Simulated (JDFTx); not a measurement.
## Geometry relaxation of CaHCl (part 1 of 4)

CaHCl (P4/nmm, 6 atoms in the cell), computed with Kohn-Sham DFT of a periodic cell, LDA, PseudoDojo-SR-LDA-0.4.1-standard, no spin polarisation (JDFTx 1.7.0 (patched build)).

The structure derives from an entry of the Crystallography Open Database.

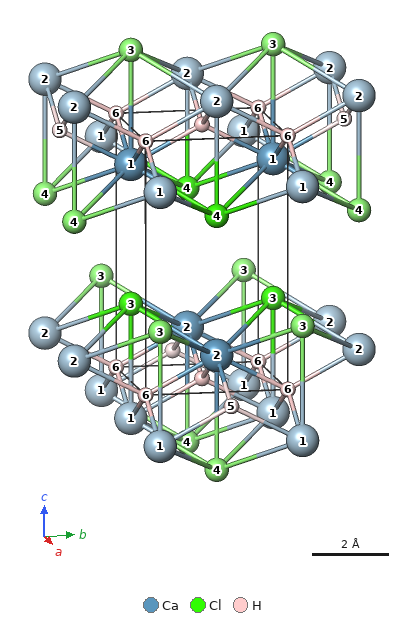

The structure as given in the input (ball-and-stick view of the cell of the calculation, seen slightly off an axis; neighbours outside the cell are drawn fainter; atoms are numbered from 1 in the order of the input). An atom can appear more than once, as a periodic image.

The input
```
lattice \
    3.8510000000     0.0000000000     0.0000000000 \
    0.0000000000     3.8510000000     0.0000000000 \
    0.0000000000     0.0000000000     6.8610000000
latt-scale 1.889726124626 1.889726124626 1.889726124626
coords-type Lattice
ion Ca     0.5000000000     0.0000000000     0.8540000000 1
ion Ca     0.0000000000     0.5000000000     0.1460000000 1
ion Cl     0.5000000000     0.0000000000     0.3050000000 1
ion Cl     0.0000000000     0.5000000000     0.6950000000 1
ion H      0.5000000000     0.5000000000     0.0000000000 1
ion H      0.0000000000     0.0000000000     0.0000000000 1

ion-species pseudo/Ca.upf
ion-species pseudo/Cl.upf
ion-species pseudo/H.upf
elec-cutoff 37 296
elec-ex-corr lda-PW
kpoint-folding 6 6 3
elec-smearing Fermi 0.0018374661
elec-n-bands 25
electronic-SCF nIterations 100 energyDiffThreshold 1e-09
electronic-minimize nIterations 30 energyDiffThreshold 1e-7
forces-output-coords Cartesian
lattice-minimize nIterations 40 energyDiffThreshold 1e-6

dump-name run.$VAR
dump End Ecomponents EigStats BandEigs Kpoints Forces Stress
```

Command:
```bash
jdftx -c 2 -i CaHCl.in -o CaHCl.out
```

Log
```
*************** JDFTx 1.7.0 (patched build) ***************

Input parsed successfully to the following command list (including defaults):
[... the input with its defaults ...]

---------- Setting up symmetries ----------

Found 16 point-group symmetries of the bravais lattice
Found 16 space-group symmetries with basis
Applied RMS atom displacement 0 bohrs to make symmetries exact.

---------- Initializing the Grid ----------
R =
[      7.27734            0            0  ]
[            0      7.27734            0  ]
[            0            0      12.9654  ]
unit cell volume = 686.643
G =
[   0.863391          0          0  ]
[          0   0.863391          0  ]
[          0          0   0.484611  ]
Minimum fftbox size, Smin = [  60  60  104  ]
Chosen fftbox size, S = [  60  60  108  ]

---------- Initializing tighter grid for wavefunction operations ----------
R =
[      7.27734            0            0  ]
[            0      7.27734            0  ]
[            0            0      12.9654  ]
unit cell volume = 686.643
G =
[   0.863391          0          0  ]
[          0   0.863391          0  ]
[          0          0   0.484611  ]
Minimum fftbox size, Smin = [  40  40  72  ]
Chosen fftbox size, S = [  40  40  72  ]

---------- Exchange Correlation functional ----------
Initalized Slater LDA exchange.
Initalized Perdew-Wang LDA correlation.

---------- Setting up pseudopotentials ----------
Width of ionic core gaussian charges (only for fluid interactions / plotting) set to 0

Reading pseudopotential file 'pseudo/Ca.upf':
  'Ca' pseudopotential, 'SLA  PW   NOGX NOGC' functional
  Generated using ONCVPSP code by D. R. Hamann
  10 valence electrons, 3 orbitals, 6 projectors, 1001 radial grid points, with lMax = 2
    3S    l: 0   occupation:  2.0   eigenvalue: -1.721060
    3P    l: 1   occupation:  6.0   eigenvalue: -1.028448
    4S    l: 0   occupation:  2.0   eigenvalue: -0.142010
  Core radius for overlap checks: 1.78 bohrs.

Reading pseudopotential file 'pseudo/Cl.upf':
  'Cl' pseudopotential, 'SLA  PW   NOGX NOGC' functional
  Generated using ONCVPSP code by D. R. Hamann
  7 valence electrons, 2 orbitals, 6 projectors, 1001 radial grid points, with lMax = 2
    3S    l: 0   occupation:  2.0   eigenvalue: -0.760433
    3P    l: 1   occupation:  5.0   eigenvalue: -0.319777
  Core radius for overlap checks: 1.71 bohrs.

Reading pseudopotential file 'pseudo/H.upf':
  'H' pseudopotential, 'SLA  PW   NOGX NOGC' functional
  Generated using ONCVPSP code by D. R. Hamann
  1 valence electrons, 1 orbitals, 3 projectors, 1001 radial grid points, with lMax = 1
    1S    l: 0   occupation:  1.0   eigenvalue: -0.233459
  Core radius for overlap checks: 0.96 bohrs.

Initialized 3 species with 6 total atoms.

Folded 1 k-points by 6x6x3 to 108 k-points.

---------- Setting up k-points, bands, fillings ----------
Reduced to 20 k-points under symmetry.
Computing the number of bands and number of electrons
Calculating initial fillings.
nElectrons:  36.000000   nBands: 25   nStates: 20

----- Setting up reduced wavefunction bases (one per k-point) -----
average nbasis = 7379.620 , ideal nbasis = 7381.211

---------- Setting up ewald sum ----------
Optimum gaussian width for ewald sums = 2.610930 bohr.
Real space sum over 847 unit cells with max indices [  5  5  3  ]
Reciprocal space sum over 3211 terms with max indices [  6  6  9  ]

---------- Allocating electronic variables ----------
Initializing wave functions:  linear combination of atomic orbitals
Note: number of bands (25) exceeds available atomic orbitals (20)
Ca pseudo-atom occupations:   s ( 2 2 )  p ( 6 )
Cl pseudo-atom occupations:   s ( 2 )  p ( 5 )
H pseudo-atom occupations:   s ( 1 )
	FillingsUpdate:  mu: +0.300000000  nElectrons: 36.000000
LCAOMinimize: Iter:   0  F: -105.2397074193607409  |grad|_K:  2.421e-03  alpha:  1.000e+00
	FillingsUpdate:  mu: +0.300000000  nElectrons: 36.000000
LCAOMinimize: Iter:   1  F: -105.2709316220588960  |grad|_K:  2.186e-04  alpha:  8.179e-01  linmin:  1.563e-01  cgtest: -4.961e-01
	FillingsUpdate:  mu: +0.300000000  nElectrons: 36.000000
[... 6 lines of inner loops ...]
LCAOMinimize: Iter:   4  F: -105.2711255742188001  |grad|_K:  8.013e-07  alpha:  6.217e-01  linmin: -4.636e-05  cgtest:  3.626e-04
	FillingsUpdate:  mu: +0.300000000  nElectrons: 36.000000
LCAOMinimize: Iter:   5  F: -105.2711255774941606  |grad|_K:  6.947e-08  alpha:  8.158e-01  linmin: -1.679e-03  cgtest:  8.043e-03
LCAOMinimize: Converged (|Delta F|<1.000000e-06 for 2 iters).

--------- Lattice Minimization ---------

-------- Electronic minimization -----------
Will mix electronic density at each iteration.
	FillingsUpdate:  mu: +0.300000000  nElectrons: 36.000000
	FillingsUpdate:  mu: +0.292639522  nElectrons: 36.000000
SCF: Cycle:  0   F: -105.378630183104178   dF: -1.075e-01   |Residual|: 2.312e-01   |deigs|: 1.305e-01
	FillingsUpdate:  mu: +0.281958957  nElectrons: 36.000000
SCF: Cycle:  1   F: -105.498630819497635   dF: -1.200e-01   |Residual|: 9.202e-02   |deigs|: 3.420e-02
	FillingsUpdate:  mu: +0.275181040  nElectrons: 36.000000
SCF: Cycle:  2   F: -105.525867839067615   dF: -2.724e-02   |Residual|: 3.745e-02   |deigs|: 1.736e-02
	FillingsUpdate:  mu: +0.272878398  nElectrons: 36.000000
SCF: Cycle:  3   F: -105.530536775431841   dF: -4.669e-03   |Residual|: 1.178e-02   |deigs|: 8.583e-03
	FillingsUpdate:  mu: +0.273234081  nElectrons: 36.000000
SCF: Cycle:  4   F: -105.531855983022709   dF: -1.319e-03   |Residual|: 6.594e-03   |deigs|: 5.609e-03
	FillingsUpdate:  mu: +0.271690455  nElectrons: 36.000000
SCF: Cycle:  5   F: -105.532141996023597   dF: -2.860e-04   |Residual|: 4.021e-03   |deigs|: 1.654e-03
	FillingsUpdate:  mu: +0.271505323  nElectrons: 36.000000
SCF: Cycle:  6   F: -105.532245710599923   dF: -1.037e-04   |Residual|: 2.822e-03   |deigs|: 1.009e-03
	FillingsUpdate:  mu: +0.271635010  nElectrons: 36.000000
SCF: Cycle:  7   F: -105.532284505813692   dF: -3.880e-05   |Residual|: 7.984e-04   |deigs|: 8.516e-04
	FillingsUpdate:  mu: +0.271625336  nElectrons: 36.000000
SCF: Cycle:  8   F: -105.532296708217473   dF: -1.220e-05   |Residual|: 7.353e-04   |deigs|: 4.620e-04
	FillingsUpdate:  mu: +0.271628661  nElectrons: 36.000000
SCF: Cycle:  9   F: -105.532301285974299   dF: -4.578e-06   |Residual|: 2.935e-04   |deigs|: 2.857e-04
	FillingsUpdate:  mu: +0.271612995  nElectrons: 36.000000
SCF: Cycle: 10   F: -105.532303335100778   dF: -2.049e-06   |Residual|: 1.957e-04   |deigs|: 2.144e-04
	FillingsUpdate:  mu: +0.271587266  nElectrons: 36.000000
SCF: Cycle: 11   F: -105.532304819218439   dF: -1.484e-06   |Residual|: 1.359e-04   |deigs|: 2.604e-04
	FillingsUpdate:  mu: +0.271565674  nElectrons: 36.000000
SCF: Cycle: 12   F: -105.532305313816295   dF: -4.946e-07   |Residual|: 5.914e-05   |deigs|: 1.341e-04
	FillingsUpdate:  mu: +0.271542321  nElectrons: 36.000000
SCF: Cycle: 13   F: -105.532305755975756   dF: -4.422e-07   |Residual|: 4.508e-05   |deigs|: 2.169e-04
	FillingsUpdate:  mu: +0.271523447  nElectrons: 36.000000
SCF: Cycle: 14   F: -105.532305919541074   dF: -1.636e-07   |Residual|: 4.766e-05   |deigs|: 1.294e-04
	FillingsUpdate:  mu: +0.271471516  nElectrons: 36.000000
SCF: Cycle: 15   F: -105.532306069197830   dF: -1.497e-07   |Residual|: 5.222e-05   |deigs|: 3.028e-04
	FillingsUpdate:  mu: +0.271463662  nElectrons: 36.000000
SCF: Cycle: 16   F: -105.532306117249789   dF: -4.805e-08   |Residual|: 3.474e-05   |deigs|: 1.591e-04
	FillingsUpdate:  mu: +0.271458525  nElectrons: 36.000000
SCF: Cycle: 17   F: -105.532306165403014   dF: -4.815e-08   |Residual|: 2.757e-05   |deigs|: 2.393e-04
	FillingsUpdate:  mu: +0.271449763  nElectrons: 36.000000
SCF: Cycle: 18   F: -105.532306186273743   dF: -2.087e-08   |Residual|: 1.349e-05   |deigs|: 1.252e-04
	FillingsUpdate:  mu: +0.271446930  nElectrons: 36.000000
SCF: Cycle: 19   F: -105.532306202106724   dF: -1.583e-08   |Residual|: 1.887e-05   |deigs|: 1.544e-04
	FillingsUpdate:  mu: +0.271444948  nElectrons: 36.000000
SCF: Cycle: 20   F: -105.532306207548970   dF: -5.442e-09   |Residual|: 1.913e-05   |deigs|: 6.743e-05
	FillingsUpdate:  mu: +0.271444290  nElectrons: 36.000000
SCF: Cycle: 21   F: -105.532306214008671   dF: -6.460e-09   |Residual|: 2.680e-06   |deigs|: 1.180e-04
	FillingsUpdate:  mu: +0.271444935  nElectrons: 36.000000
SCF: Cycle: 22   F: -105.532306215687072   dF: -1.678e-09   |Residual|: 1.228e-05   |deigs|: 5.558e-05
	FillingsUpdate:  mu: +0.271442974  nElectrons: 36.000000
SCF: Cycle: 23   F: -105.532306217954940   dF: -2.268e-09   |Residual|: 9.291e-06   |deigs|: 8.444e-05
	FillingsUpdate:  mu: +0.271442148  nElectrons: 36.000000
SCF: Cycle: 24   F: -105.532306218776540   dF: -8.216e-10   |Residual|: 6.296e-06   |deigs|: 3.789e-05
	FillingsUpdate:  mu: +0.271440911  nElectrons: 36.000000
SCF: Cycle: 25   F: -105.532306219628737   dF: -8.522e-10   |Residual|: 2.515e-06   |deigs|: 6.509e-05
SCF: Converged (|Delta E|<1.000000e-09 for 2 iters).

Setting wave functions to eigenvectors of Hamiltonian
# Lattice vectors:
R =
[      7.27734            0            0  ]
[            0      7.27734            0  ]
[            0            0      12.9654  ]
unit cell volume = 686.643

# Strain tensor in Cartesian coordinates:
[            0            0            0  ]
[            0            0            0  ]
[            0            0            0  ]

# Stress tensor in Cartesian coordinates [Eh/a0^3]:
[  6.24508e-05            0            0  ]
[            0  6.24508e-05            0  ]
[            0            0 -4.97524e-05  ]

# Ionic positions in lattice coordinates:
ion Ca   0.500000000000000   0.000000000000000   0.854000000000000 1
ion Ca   0.000000000000000   0.500000000000000   0.146000000000000 1
ion Cl   0.500000000000000   0.000000000000000   0.305000000000000 1
ion Cl   0.000000000000000   0.500000000000000   0.695000000000000 1
ion H   0.500000000000000   0.500000000000000   0.000000000000000 1
ion H   0.000000000000000   0.000000000000000   0.000000000000000 1

# Forces in Cartesian coordinates:
force Ca   0.000000000000000   0.000000000000000  -0.020539739490855 1
force Ca   0.000000000000000   0.000000000000000   0.020539739490853 1
force Cl   0.000000000000000   0.000000000000000   0.003338389657483 1
force Cl   0.000000000000000   0.000000000000000  -0.003338389657483 1
force H   0.000000000000000   0.000000000000000  -0.000000000000000 1
force H   0.000000000000000   0.000000000000000  -0.000000000000000 1

# Energy components:
   Eewald =      -74.2846374372242622
       EH =       24.3519628483614099
     Eloc =      -86.9711839500018016
      Enl =       10.6040071821719319
      Exc =      -24.2895209601310000
 Exc_core =        6.0990467714849936
       KE =       38.9580193257099907
-------------------------------------
     Etot =     -105.5323062196287367
       TS =        0.0000000000000013
-------------------------------------
        F =     -105.5323062196287367

LatticeMinimize: Iter:   0  F: -105.532306219628737  |grad|_K:  3.047e-02

#--- Lowdin population analysis ---
# oxidation-state Ca +1.618 +1.618
# oxidation-state Cl -0.666 -0.666
# oxidation-state H -0.679 -0.679

-------- Electronic minimization -----------
Will mix electronic density at each iteration.
	FillingsUpdate:  mu: +0.271440911  nElectrons: 36.000000
	FillingsUpdate:  mu: +0.274168551  nElectrons: 36.000000
SCF: Cycle:  0   F: -105.517892451934088   dF: -5.091e-03   |Residual|: 9.564e-02   |deigs|: 1.252e-03
	FillingsUpdate:  mu: +0.273589482  nElectrons: 36.000000
SCF: Cycle:  1   F: -105.528844647057042   dF: -1.095e-02   |Residual|: 3.624e-02   |deigs|: 2.354e-03
	FillingsUpdate:  mu: +0.272600304  nElectrons: 36.000000
SCF: Cycle:  2   F: -105.532850894202397   dF: -4.006e-03   |Residual|: 1.481e-02   |deigs|: 2.260e-03
	FillingsUpdate:  mu: +0.271525183  nElectrons: 36.000000
SCF: Cycle:  3   F: -105.533020916633973   dF: -1.700e-04   |Residual|: 1.047e-02   |deigs|: 1.381e-03
	FillingsUpdate:  mu: +0.271297902  nElectrons: 36.000000
SCF: Cycle:  4   F: -105.533203118176530   dF: -1.822e-04   |Residual|: 2.351e-03   |deigs|: 4.550e-04
	FillingsUpdate:  mu: +0.270936139  nElectrons: 36.000000
SCF: Cycle:  5   F: -105.533213530763987   dF: -1.041e-05   |Residual|: 1.441e-03   |deigs|: 4.944e-04
	FillingsUpdate:  mu: +0.270915374  nElectrons: 36.000000
SCF: Cycle:  6   F: -105.533215524317782   dF: -1.994e-06   |Residual|: 4.218e-04   |deigs|: 3.146e-05
	FillingsUpdate:  mu: +0.270866439  nElectrons: 36.000000
SCF: Cycle:  7   F: -105.533216115829362   dF: -5.915e-07   |Residual|: 1.621e-04   |deigs|: 6.193e-05
	FillingsUpdate:  mu: +0.270867317  nElectrons: 36.000000
SCF: Cycle:  8   F: -105.533216397548784   dF: -2.817e-07   |Residual|: 1.159e-04   |deigs|: 1.862e-05
	FillingsUpdate:  mu: +0.270866689  nElectrons: 36.000000
SCF: Cycle:  9   F: -105.533216507774654   dF: -1.102e-07   |Residual|: 1.030e-04   |deigs|: 1.647e-05
	FillingsUpdate:  mu: +0.270869656  nElectrons: 36.000000
SCF: Cycle: 10   F: -105.533216607045290   dF: -9.927e-08   |Residual|: 9.251e-05   |deigs|: 1.799e-05
	FillingsUpdate:  mu: +0.270871569  nElectrons: 36.000000
SCF: Cycle: 11   F: -105.533216658817224   dF: -5.177e-08   |Residual|: 3.831e-05   |deigs|: 1.724e-05
	FillingsUpdate:  mu: +0.270872863  nElectrons: 36.000000
SCF: Cycle: 12   F: -105.533216682945380   dF: -2.413e-08   |Residual|: 2.049e-05   |deigs|: 1.603e-05
	FillingsUpdate:  mu: +0.270873482  nElectrons: 36.000000
SCF: Cycle: 13   F: -105.533216701043443   dF: -1.810e-08   |Residual|: 5.493e-06   |deigs|: 1.787e-05
	FillingsUpdate:  mu: +0.270873440  nElectrons: 36.000000
SCF: Cycle: 14   F: -105.533216709608055   dF: -8.565e-09   |Residual|: 6.601e-06   |deigs|: 1.558e-05
	FillingsUpdate:  mu: +0.270873217  nElectrons: 36.000000
SCF: Cycle: 15   F: -105.533216717307738   dF: -7.700e-09   |Residual|: 6.955e-06   |deigs|: 3.288e-05
	FillingsUpdate:  mu: +0.270873240  nElectrons: 36.000000
SCF: Cycle: 16   F: -105.533216720154556   dF: -2.847e-09   |Residual|: 6.091e-06   |deigs|: 1.801e-05
	FillingsUpdate:  mu: +0.270873268  nElectrons: 36.000000
SCF: Cycle: 17   F: -105.533216723238098   dF: -3.084e-09   |Residual|: 6.546e-06   |deigs|: 3.257e-05
	FillingsUpdate:  mu: +0.270873282  nElectrons: 36.000000
SCF: Cycle: 18   F: -105.533216724223934   dF: -9.858e-10   |Residual|: 4.021e-06   |deigs|: 1.936e-05
	FillingsUpdate:  mu: +0.270873260  nElectrons: 36.000000
SCF: Cycle: 19   F: -105.533216725245978   dF: -1.022e-09   |Residual|: 7.118e-06   |deigs|: 3.191e-05
	FillingsUpdate:  mu: +0.270873287  nElectrons: 36.000000
SCF: Cycle: 20   F: -105.533216725666051   dF: -4.201e-10   |Residual|: 4.302e-06   |deigs|: 2.120e-05
	FillingsUpdate:  mu: +0.270873332  nElectrons: 36.000000
SCF: Cycle: 21   F: -105.533216726048437   dF: -3.824e-10   |Residual|: 9.220e-07   |deigs|: 3.025e-05
SCF: Converged (|Delta E|<1.000000e-09 for 2 iters).

Setting wave functions to eigenvectors of Hamiltonian
LatticeMinimize: 	Wolfe criterion not satisfied: alpha: 1  (E-E0)/|gdotd0|: -0.980835  gdotd/gdotd0: 0.961088 (taking cubic step)

-------- Electronic minimization -----------
Will mix electronic density at each iteration.
	FillingsUpdate:  mu: +0.270873332  nElectrons: 36.000000
	FillingsUpdate:  mu: +0.274924690  nElectrons: 36.000000
SCF: Cycle:  0   F: -105.473773795707118   dF: -2.057e-02   |Residual|: 1.916e-01   |deigs|: 5.030e-03
	FillingsUpdate:  mu: +0.274574937  nElectrons: 36.000000
SCF: Cycle:  1   F: -105.517128102962133   dF: -4.335e-02   |Residual|: 7.269e-02   |deigs|: 4.588e-03
	FillingsUpdate:  mu: +0.273051509  nElectrons: 36.000000
[... 19 further cycles ...]
SCF: Cycle: 21   F: -105.534928984509719   dF: -5.918e-10   |Residual|: 6.038e-06   |deigs|: 2.429e-05
	FillingsUpdate:  mu: +0.269685599  nElectrons: 36.000000
SCF: Cycle: 22   F: -105.534928985099668   dF: -5.899e-10   |Residual|: 2.083e-06   |deigs|: 4.557e-05
SCF: Converged (|Delta E|<1.000000e-09 for 2 iters).

Setting wave functions to eigenvectors of Hamiltonian
# Lattice vectors:
R =
[      7.26531            0            0  ]
[            0      7.26531            0  ]
[            0            0      12.9825  ]
unit cell volume = 685.277

# Strain tensor in Cartesian coordinates:
[  -0.00165225            0            0  ]
[            0  -0.00165225            0  ]
[            0            0   0.00131716  ]

# Stress tensor in Cartesian coordinates [Eh/a0^3]:
[  7.45241e-05            0            0  ]
[            0  7.45241e-05            0  ]
[            0            0 -4.59982e-05  ]

# Ionic positions in lattice coordinates:
ion Ca   0.500000000000000   0.000000000000000   0.849248805008424 1
ion Ca   0.000000000000000   0.500000000000000   0.150751194991575 1
ion Cl   0.500000000000000   0.000000000000000   0.305772226942198 1
ion Cl   0.000000000000000   0.500000000000000   0.694227773057802 1
ion H   0.500000000000000   0.500000000000000   0.000000000000000 1
ion H   0.000000000000000   0.000000000000000   0.000000000000000 1
```

The LDA cell relaxation behind this (6 atoms in its input) needed 23 min of wall time on 2 threads of Arm Neoverse V2. The host was shared, so the time is rough.
